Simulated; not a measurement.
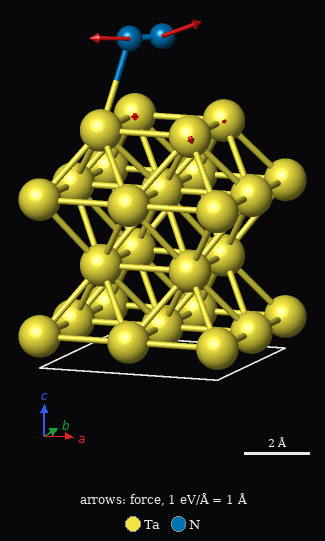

Starting geometry of a slab of composition Ta8N (cut from the Fm-3m phase) with the computed forces as red arrows. Style: ball-and-stick. Shown: the cell of the calculation, outlined in the plane, without the vacuum (origin shifted), slightly off an axis.

Case: 1 N2 a cell, flat, over a Ta atom of a lower plane. The slab is the (1 0 0) face of Ta with N2 on it. 8 atoms are held fixed.

The calculation used an electronic-structure code, DFT PBE+D3(BJ), scalar-relativistic, plane waves, PAW.

The input:
```yaml
crystal:
  lattice:
    - [5.9136804077, 0.0, 0.0]
    - [0.0, 5.9136804077, 0.0]
    - [0.0, 0.0, 24.272405277]
  atoms:
    - { symbol: Ta, position: [0.25, 0.25, 0.3295923872] }
    - { symbol: Ta, position: [0.25, 0.75, 0.3295923872] }
    - { symbol: Ta, position: [0.75, 0.25, 0.3295923872] }
    - { symbol: Ta, position: [0.75, 0.75, 0.3295923872] }
    - { symbol: Ta, position: [0.5, 0.5, 0.4157314301] }
    - { symbol: Ta, position: [0.5, 0.0, 0.4157314301] }
    - { symbol: Ta, position: [0.0, 0.5, 0.4157314301] }
    - { symbol: Ta, position: [0.0, 0.0, 0.4157314301] }
    - { symbol: Ta, position: [0.75, 0.75, 0.5076605309] }
    - { symbol: Ta, position: [0.75, 0.25, 0.5076605309] }
    - { symbol: Ta, position: [0.25, 0.75, 0.5076605309] }
    - { symbol: Ta, position: [0.25, 0.25, 0.5076605309] }
    - { symbol: Ta, position: [0.0, 0.0, 0.5911574277] }
    - { symbol: Ta, position: [0.0, 0.5, 0.5911574277] }
    - { symbol: Ta, position: [0.5, 0.0, 0.5911574277] }
    - { symbol: Ta, position: [0.5, 0.5, 0.5911574277] }
    - { symbol: "N", position: [0.75, 0.75, 0.7073387443] }
    - { symbol: "N", position: [0.6122515222, 0.6250064731, 0.7073387443] }
basis:
  ecutwfc: 420
kpoints:
  mp_grid: { grid: [3, 3, 1] }
hamiltonian:
  xc: pbe
  dispersion: d3bj
scf:
  occupations: { method: gaussian, width: 0.1 }
output:
  forces: true
  eigenvalues: true
  write_density: true
  write_potential: true
  elf: true
  volumetric_format: npy
relax:
  adjacent_minimum: "off"
  f_tol: 0.04
  max_steps: 100
  constraints: [{ sites: [0, 1, 2, 3, 4, 5, 6, 7] }]
efield:
  axis: 3
  dipole_correction: true
  ramp_width: 0.04
```

Run as
```bash
dft run input.yaml --threads 4 --pin off --max-ram 12288MiB --backend cpu --events-out ev --progress --plain --runs-dir out
```

> Is this structure relaxed? If not, where do the atoms go?

It isn't relaxed: the largest force vector, on N17, is 1.38 eV/Å. The final displacements run against the starting forces (cosine between the two patterns −0.31). The energy falls by 1.252 eV per cell of the calculation in 21 accepted moves (24 points after the start). The largest force component left free by the constraints goes from 0.99 to 0.038 eV/Å. The line search rejected the trial steps at points 9, 21, 23 of the run, counted from 0. The atom that moves furthest is N17 (1.28 Å at 66° to the normal (+c side)). By element the largest moves are N 1.28 Å, Ta 0.52 Å. The cell stays as it was. Near-neighbour distances that change, for instance: Ta16–N18 2.990 → 2.141 Å, Ta14–Ta15 4.182 → 3.460 Å, Ta13–Ta16 4.182 → 3.562 Å, Ta12–Ta16 2.912 → 3.479 Å. Among the angles between lasting bonds that change: Ta16–N18–N17 109.3° → 177.0°.

Limits of the set-up: the periodic images lie only 5.9 Å apart, so the values are limited by the cell's size.

The PBE+D3(BJ) relaxation behind this (18 atoms in its input) needed 4 min of wall time on 4 threads of Intel Xeon 6975P-C (Granite Rapids), with a peak memory of 2.4 GiB. The host was shared, so the time is rough. The program was a development build.
